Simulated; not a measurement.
# Single-point calculation of CdI$_{2}$

CdI$_{2}$ (P-3m1, 3 atoms in the cell), computed with DFT revPBE+U, scalar-relativistic, plane waves, PAW, Ueff = 2 eV on Cd d.

The structure derives from a Materials Project entry. The run did not end well. It belongs to a series of runs on one base structure; here: input drawn at random. Figures and captions count atoms from 1; the log counts them from 0 in places.

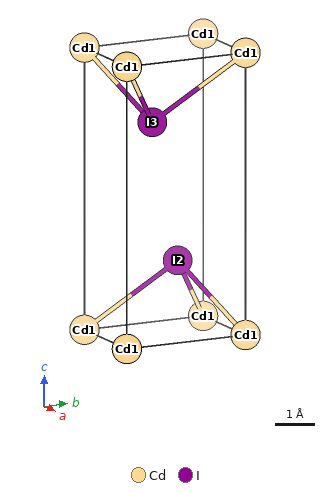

The structure as given in the input (ball-and-stick view of the cell of the calculation, seen slightly off an axis; atoms are numbered from 1 in the order of the input). Near neighbours in the crystal (not all of them lie inside the picture): Cd has 6 I at 3.02 Å; I has 3 Cd at 3.02 Å.

### Input
```yaml
crystal:
  lattice:
    - [4.2910112908, 0.0, 0.0]
    - [-2.1455056454, 3.7161247857, 0.0]
    - [0.0, 0.0, 7.30358344]
  atoms:
    - { symbol: Cd, position: [0.0, 0.0, 0.0] }
    - { symbol: I, position: [0.3333333333, 0.6666666667, 0.23579085] }
    - { symbol: I, position: [0.6666666667, 0.3333333333, 0.76420915] }
basis:
  ecutwfc: 420
kpoints:
  mp_grid: { grid: [3, 3, 1], shift: [0.5, 0.5, 0] }
  band_path: { path: [VBM, CBM], npoints: 5 }
hamiltonian:
  xc: revpbe
  hubbard: { sites: [{ species: Cd, l: d, u_eff: 2.0 }] }
scf:
  occupations: { method: gaussian, width: 0.1 }
  n_extra_bands: 1
  max_iter: 80
  convergence: { dr2_threshold: "1e-8 eV" }
output:
  forces: true
  stress: true
  eigenvalues: true
```

Run on 1 thread of an Arm (aarch64) CPU, shared host.

Run as:
```bash
dft run input.yaml --threads 1 --pin off --max-ram 1331MiB --backend cpu --events-out ev --progress --plain --runs-dir out
```

### What the program printed
```
Warning: crystal.symmetry: narrowed to the stabiliser of the k-point mesh — unitary ops 12 → 4; excluded 8 operations that carry a point of the 3×3×1 mesh (shift [0.5, 0.5, 0]) off the mesh (the run samples exactly the mesh kpoints.mp_grid names, as under crystal.symmetry.detect: false, and its converged state has the mesh's symmetry, not the crystal's; ε∞, the Born charges and the force constants of a linear response (`dielectric:` by the response, `phonons.method: dfpt`) are averaged over those of the crystal's operations that the state keeps within a tolerance, where `mesh_tensors`, `unaveraged_element` or `gamma_mean_max_change_ev_ang2` stands beside them; a row that `dielectric.field_direction` solves alone is averaged likewise, with nothing beside; a Γ-centred mesh of equal divisions is mapped onto itself by every operation and keeps the whole group, as does a half-shifted one under kpoints.further_shifts: images)
Warning: output.stress: scf.convergence.dr2_threshold = 1e-8 eV is looser than the 3e-10 eV advised for a printed stress (1e-10 eV for each atom of the cell: 3). What an SCF threshold leaves in a stress goes as its square root, and in the free energy as the threshold itself, and one threshold admits the most on a small cell: of the crystals measured, under no hybrid functional and no lock of the moments, on runs that ended without the residual-converged pass, on stresses that held no estimate of that error, the worst erred by over 100 MPa in a component at 1e-7 eV an atom and by under 5 at 1e-10. Set scf.convergence.dr2_threshold to 3e-10 eV or tighter. The threshold is an SCF's pass mark: one that does not reach it within its budget of iterations ends unconverged, or closes short of it on a stop that the run arms, and scf.convergence.dr2_threshold's page says what that costs each kind of run
Cd: projections on atomic orbitals take those of the free atom [Ar 3d10] 4s2 4p6 4d10 5s2, of charge +0.00 (hamiltonian.pseudopotentials.projection_atoms); the dataset's partial waves leave at most 1.3e-5 of an orbital's norm unspanned inside its sphere
I: projections on atomic orbitals take those of the free atom [Kr] 4d10 5s2 5p5, of charge +0.00 (hamiltonian.pseudopotentials.projection_atoms); the dataset's partial waves leave at most 9.4e-6 of an orbital's norm unspanned inside its sphere
scf.n_extra_bands = 1 over 27 filled bands (N_el = 54.0): the run solves 28 bands
Engine: dft, aarch64-unknown-linux-gnu
Pseudopotentials: kind: paw
Pseudopotential: Cd, paw, valence charge 20, recommended cutoff 420 eV (normal), Cd.paw
Pseudopotential: I, paw, valence charge 17, recommended cutoff 420 eV (normal), I.paw
Functional definition: revPBE
  parameter kappa = 1.245
  parameter beta = 0.06672455060314922
  exchange = pbe_x(kappa = kappa, mu = beta*pi^2/3)
  correlation = pbe_c(beta = beta)
Crystal: 3 atoms, lattice volume = 116.462 Å³
Basis set: ecut = 420 eV, 2287 PW (Γ), exchange–correlation on 60×60×100 points (8 copies of the dense FFT grid, shifted against one another)
Bands: 28, of which v1, the nominal top of the filled ones, is band 27 counted from 1 (26 counted from 0)
Symmetry: 4 space group operations
k-points: 4 of 9
Non-local potential: Cd, projectors of the file, l = 0: 3, l = 1: 2, l = 2: 2, l = 3: 1
Non-local potential: I, projectors of the file, l = 0: 2, l = 1: 2, l = 2: 2, l = 3: 2
PAW form: soft (Blöchl's): semilocal exchange-correlation on the pseudo side does not see the compensation charge
PAW frozen core: Cd, regenerated for the run's functional, and the local potential with it (the file was generated under x = pbe(κ = 0.804, μ = 0.2195149727645171), c = pbe(β = 0.06672455060314922))
PAW frozen core: I, regenerated for the run's functional, and the local potential with it (the file was generated under x = pbe(κ = 0.804, μ = 0.2195149727645171), c = pbe(β = 0.06672455060314922))
PAW one-centre angular grid: Cd, 590 points (default); XC on 64 Gauss nodes
PAW one-centre angular grid: I, 590 points (default); XC on 64 Gauss nodes
Initial density: superposition of atomic densities (chi_scale 0.1, normalization cell, long waves of neutral atoms under a Hubbard term (reshape's long-wave potential 0.26 eV rms, cloud 2.83 Å wide))
Initial wavefunctions: pseudopotential atomic-orbital guess
Functional: x = revpbe(κ = 1.245, μ = 0.2195149727645171), c = pbe(β = 0.06672455060314922)
SCF iter   1: F=—  HF=-23303.195856 eV  |F-HF|=—  |Δ(HF+E_count)|=         —  Δρ=6.00e-2  dr2=7.19e0  ethr=3.10e-3  ⟨swp⟩=6.0  Hψ=444  notcnv=0
preconditioner: auto → Resta (q_TF=auto, 2.400 Å⁻¹)  ε∞=4.3  [insulator: Δε(μ)=1.737 eV  Ē_g=9.702 eV  σ=0.100 eV  W_gap=1.00  n_scr=22 (ndim 8)  ℏωp=17.5 eV  f_vac=0.187  D(μ)=0.00/eV (n_scr^D=0)  ε∞_Penn≈4.3]
SCF iter   2: F=—  HF=-23301.094547 eV  |F-HF|=—  |Δ(HF+E_count)|=    2.10e0  Δρ=1.45e-2  dr2=4.41e-1  ethr=3.10e-3  ⟨swp⟩=3.0  Hψ=260  notcnv=0
SCF iter   3: F=—  HF=-23300.984847 eV  |F-HF|=—  |Δ(HF+E_count)|=   1.10e-1  Δρ=5.53e-3  dr2=2.11e-2  ethr=8.17e-4  ⟨swp⟩=3.0  Hψ=164  notcnv=0
SCF iter   4: F=—  HF=-23300.989498 eV  |F-HF|=—  |Δ(HF+E_count)|=   4.65e-3  Δρ=1.04e-3  dr2=1.48e-3  ethr=3.91e-5  ⟨swp⟩=2.0  Hψ=236  notcnv=0
SCF iter   5: F=—  HF=-23300.990281 eV  |F-HF|=—  |Δ(HF+E_count)|=   7.83e-4  Δρ=2.33e-4  dr2=9.57e-5  ethr=2.74e-6  ⟨swp⟩=2.0  Hψ=172  notcnv=0
SCF iter   6: F=—  HF=-23300.990444 eV  |F-HF|=—  |Δ(HF+E_count)|=   1.63e-4  Δρ=7.84e-5  dr2=1.40e-5  ethr=1.77e-7  ⟨swp⟩=2.0  Hψ=164  notcnv=0
SCF iter   7: F=—  HF=-23300.990478 eV  |F-HF|=—  |Δ(HF+E_count)|=   3.43e-5  Δρ=3.01e-5  dr2=1.21e-6  ethr=2.60e-8  ⟨swp⟩=2.0  Hψ=204  notcnv=0
SCF iter   8: F=—  HF=-23300.990502 eV  |F-HF|=—  |Δ(HF+E_count)|=   2.35e-5  Δρ=8.90e-6  dr2=8.60e-8  ethr=2.24e-9  ⟨swp⟩=2.2  Hψ=205  notcnv=0
SCF iter   9: F=-23300.990502 eV  HF=-23300.990502 eV  |F-HF|=3.38e-8  |Δ(HF+E_count)|=   4.25e-7  Δρ=2.44e-6  dr2=9.10e-9  ethr=1.85e-11  ⟨swp⟩=7.2  Hψ=534  notcnv=0
SCF 1 converged in 9 iterations: F = -23300.990502 eV  dr2 = 9.10e-9
  greatest PAW one-centre occupation: 1.000 electrons in one spin orbital (limit 2), on the Cd atom at site 0 (counted from 0), in its partial waves of l = 0
```

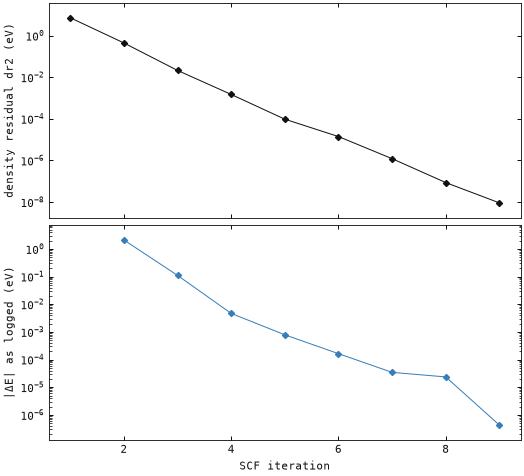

Convergence of the self-consistent field: density residual dr2 and size of the energy change against the SCF iteration. The run ended after 9 iterations.

```
NSCF: frozen V_eff on 68 k-points
NSCF: frozen V_eff on 68 k-points
NSCF: frozen V_eff on 68 k-points
NSCF: frozen V_eff on 68 k-points
NSCF: frozen V_eff on 68 k-points
NSCF: frozen V_eff on 68 k-points
NSCF: frozen V_eff on 45 k-points
NSCF: frozen V_eff on 24 k-points
NSCF: frozen V_eff on 51 k-points
NSCF: frozen V_eff on 33 k-points
NSCF: frozen V_eff on 51 k-points
```

### Outcome

```csv
quantity,value
outcome,stopped at the time limit
space group (tolerance 0.01 Å),P-3m1 (164)
wall time,45 s
peak memory,0.43 GiB
```

### What went wrong

The run was cut off by its time limit, so the output is incomplete. The k-point mesh is coarse (a preliminary or cheap run), so energies and forces are approximate. The electronic state found may not be the lowest one. Warnings of the run: the SCF threshold is looser than advised for the printed stress; the k-point mesh lowers the symmetry that the run can use.
